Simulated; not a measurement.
**AlCr₂C: density, localisation and related maps**

Input

```
crystal:
  lattice:
    - [2.8251010646, 0.0, 0.0]
    - [-1.4125505323, 2.4466092902, 0.0]
    - [0.0, 0.0, 12.60137368]
  atoms:
    - { symbol: Al, position: [0.66666667, 0.33333333, 0.25] }
    - { symbol: Al, position: [0.33333333, 0.66666667, 0.75] }
    - { symbol: Cr, position: [0.33333333, 0.66666667, 0.41494116] }
    - { symbol: Cr, position: [0.66666667, 0.33333333, 0.91494116] }
    - { symbol: Cr, position: [0.66666667, 0.33333333, 0.58505884] }
    - { symbol: Cr, position: [0.33333333, 0.66666667, 0.08505884] }
    - { symbol: C, position: [0.0, 0.0, 0.5] }
    - { symbol: C, position: [0.0, 0.0, 0.0] }
basis:
  ecutwfc: 420
kpoints:
  mp_grid: { grid: [12, 12, 4] }
hamiltonian:
  xc: pbesol
scf:
  occupations: { method: gaussian, width: 0.1 }
output:
  forces: true
  stress: true
  eigenvalues: true
  write_density: true
  write_potential: true
  elf: true
  volumetric_format: npy
relax:
  adjacent_minimum: "off"
  f_tol: 0.005
  max_steps: 80
  cell: { stress_tol: 0.05 }
```

Command:

```sh
dft run input.yaml --threads 2 --pin off --max-ram 5120MiB --backend cpu --events-out ev --progress --plain --runs-dir out
```

Below, planes, directions and counts refer to the conventional cell (a = 2.81 Å, b = 2.81 Å, c = 12.58 Å, α = 90.00°, β = 90.00°, γ = 120.00°).

The fields are those of the run's last geometry, not of the input's.

Space group P6₃/mmc; a cell that goes back to a database of computed crystals (as listed there, or changed since), not necessarily the ambient phase; computed without spin polarisation.

Level of theory: DFT PBEsol, scalar-relativistic, plane waves, PAW.

Core electrons are frozen (PAW), and the valence fields are smoothed inside the atomic spheres.

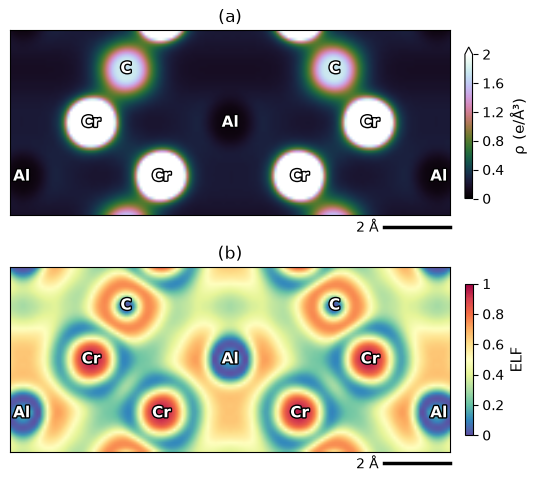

Figure 1. (a) valence charge density (pseudo); (b) electron localisation function on the (110) plane of the conventional cell.

**What do the fields say about this system?**

The plane passes through Al, Cr and C nuclei.
Cr–C (1.94 Å): ρ is about 0.8 e/Å³ halfway; the ELF peaks at about 0.75 in the valence shell of C, 0.6 Å from its nucleus, and is about 0.30 at the midpoint.
Al–Cr (2.64 Å): the density is about 0.27 e/Å³ at the midpoint; the ELF peaks at about 0.65 between the atoms.
Between the atoms the lowest density in this plane is 0.15 e/Å³.
The features right at Cr lie inside the PAW spheres, where the map follows smoothed inner orbitals and isn't to be read closely.

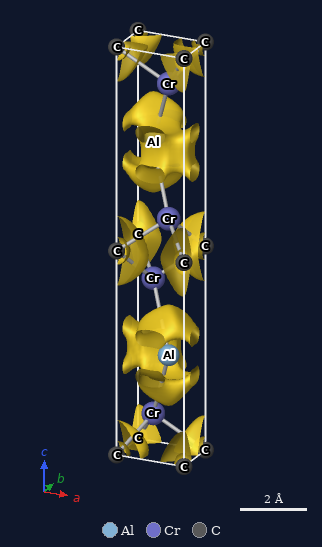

Figure 2. Isosurface of the electron localisation function at 0.55 (yellow), seen slightly off an axis. Only the valence region is drawn (cores and ρ < 0.01 e/Å³ removed). Sticks mark near contacts.

**Describe the localisation domains.**

The ELF exceeds this value in two regions wrapped around C (the valence shell of each) and sheets that run through the cell in two directions, counted in one cell of 8 atoms. Regions shared between cells count once.

**Does the calculation give a band gap?**

It is gapless in this calculation (a metal or semimetal).

Timing: a run of the PBEsol cell relaxation behind this (8 atoms in its input) took 75 s of wall time on 2 threads of AMD EPYC 7571, with a peak memory of 0.55 GiB. The host was shared with other jobs. The program was a development build.
